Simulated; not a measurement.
A periodic structure is given below.

```
CELL_PARAMETERS angstrom
3.31000 0.00000 0.00000
0.00000 10.50000 0.00000
0.00000 0.00000 4.38000
ATOMIC_POSITIONS crystal
P 0.00000 0.90200 0.91000
P 0.50000 0.90200 0.59000
P 0.50000 0.59800 0.09000
P 0.00000 0.59800 0.41000
P 0.50000 0.40200 0.91000
P 0.00000 0.40200 0.59000
P 0.00000 0.09800 0.09000
P 0.50000 0.09800 0.41000
```

Interpret the file: composition, symmetry and coordination.

Answer. The element is phosphorus. The structure has Cmce (No. 64) symmetry and a base-centred orthorhombic lattice. The cell holds eight atoms. About every P there are three P in a trigonal pyramidal arrangement at 2.17 to 2.20 Å. The contacts within bonding distance build P layers parallel to (010).

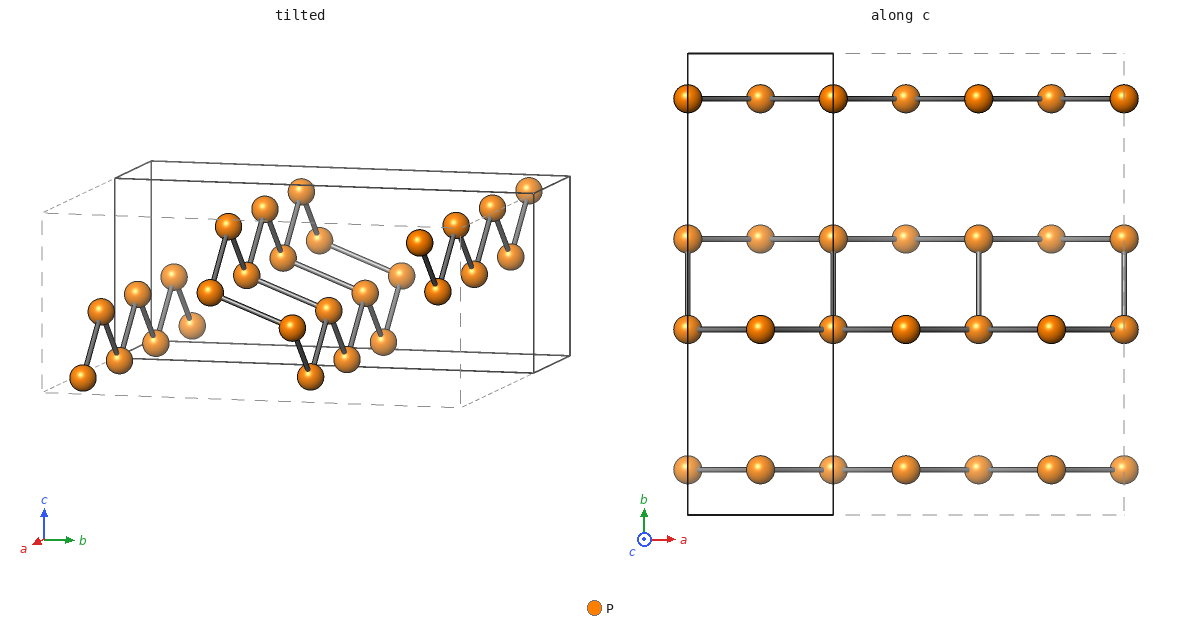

The image is a ball-and-stick drawing of a crystal, viewed slightly off an axis and along the c axis. The conventional unit cell (solid box) is repeated to 3×1×1 cells.

The model was built from a structure based on an entry of the Crystallography Open Database. Earlier steps of the study may have refined or changed the cell and positions. It went into a calculation with the program.

At this level of theory the cell isn't at rest (force components up to 0.8 eV/Å), so its distances can differ from those at equilibrium, the more so the softer the solid.

A run of the PBEsol single point behind this (4 atoms in its input) took 1.4 s of wall time on one thread of Intel Xeon 6975P-C (Granite Rapids), with a peak memory of 0.39 GiB. Launch command: `dft run input.yaml --threads 1 --pin off --max-ram 2560MiB --backend cpu --events-out ev --progress --plain --runs-dir out`. The host was shared with other jobs. The program was a development build.
